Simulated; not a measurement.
```xyz
40
Lattice="5.7148 5.7148 0.0000 5.7148 -5.7148 0.0000 0.0000 0.0000 -8.2709" Properties=species:S:1:pos:R:3 pbc="T T T"
Sr    5.7148   -2.8574   -2.0677
Sr    2.8574    0.0000   -6.2032
Sr    5.7148    2.8574   -2.0677
Sr    8.5723    0.0000   -6.2032
Sr    2.8574    0.0000   -2.0677
Sr    5.7148   -2.8574   -6.2032
Sr    8.5723    0.0000   -2.0677
Sr    5.7148    2.8574   -6.2032
Hf    2.8574   -2.8574    0.0000
Hf    0.0000    0.0000   -4.1354
Hf    2.8574    2.8574    0.0000
Hf    5.7148    0.0000   -4.1354
Hf    0.0000    0.0000    0.0000
Hf    2.8574   -2.8574   -4.1354
Hf    5.7148    0.0000    0.0000
Hf    2.8574    2.8574   -4.1354
O     3.9581    1.1007   -4.1354
O     6.8155   -1.7567    0.0000
O     9.6729    1.1007   -4.1354
O     6.8155    3.9581    0.0000
O     4.6142   -1.7567   -4.1354
O     1.7567    1.1007    0.0000
O     4.6142    3.9581   -4.1354
O     7.4716    1.1007    0.0000
O     3.9581   -1.1007    0.0000
O     6.8155   -3.9581   -4.1354
O     9.6729   -1.1007    0.0000
O     6.8155    1.7567   -4.1354
O     4.6142   -3.9581    0.0000
O     1.7567   -1.1007   -4.1354
O     4.6142    1.7567    0.0000
O     7.4716   -1.1007   -4.1354
O     2.8574   -2.8574   -6.2032
O     0.0000    0.0000   -2.0677
O     2.8574    2.8574   -6.2032
O     5.7148    0.0000   -2.0677
O     2.8574   -2.8574   -2.0677
O     0.0000    0.0000   -6.2032
O     2.8574    2.8574   -2.0677
O     5.7148    0.0000   -6.2032
```

Space group I4/mcm; a cell that goes back to a database of computed crystals (as listed there, or changed since), not necessarily the ambient phase.

All numbers below come from an electronic-structure code, DFT PBEsol, scalar-relativistic, plane waves, PAW.

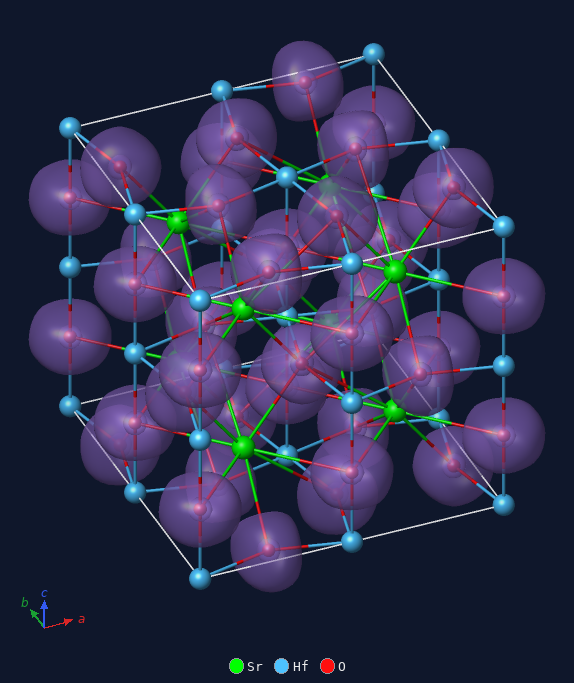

SrHfO$_{3}$. Isosurface of the electron localisation function at 0.6 (purple), seen at an oblique angle. Core shells and regions of very low density are left out. Sticks mark near contacts.

Core electrons are frozen (PAW), and the valence fields are smoothed inside the atomic spheres.

Question: Describe the localisation domains.

Answer: The ELF exceeds this value in 24 regions wrapped around O (the valence shell of each), counted in one cell of 40 atoms. Any copies at cell faces, edges or corners count once.

Values along some short contacts:
Hf–O (2.07 Å): the ELF peaks at about 0.85 in the valence shell of O, 0.6 Å from its nucleus, and drops to about 0.20 between the two atoms; no shared electron pair shows on this line. Sr–O (2.59 Å): the ELF is about 0.10 at the midpoint: a largely ionic contact.

Question: Metal or insulator at this level of theory?

Answer: It is gapped, with a Kohn–Sham gap of 4.8 eV at the computed k-points, an upper bound to the gap of this method.

Time and hardware: the PBEsol single point behind this (40 atoms in its input) needed 6.1 s on 8 threads of Arm Neoverse N1, with a peak memory of 1 GiB. Command: `dft run input.yaml --threads 8 --pin off --max-ram 16384MiB --backend cpu --events-out ev --progress --plain --runs-dir out`. The host was shared, so the time is rough. The program was a development build.
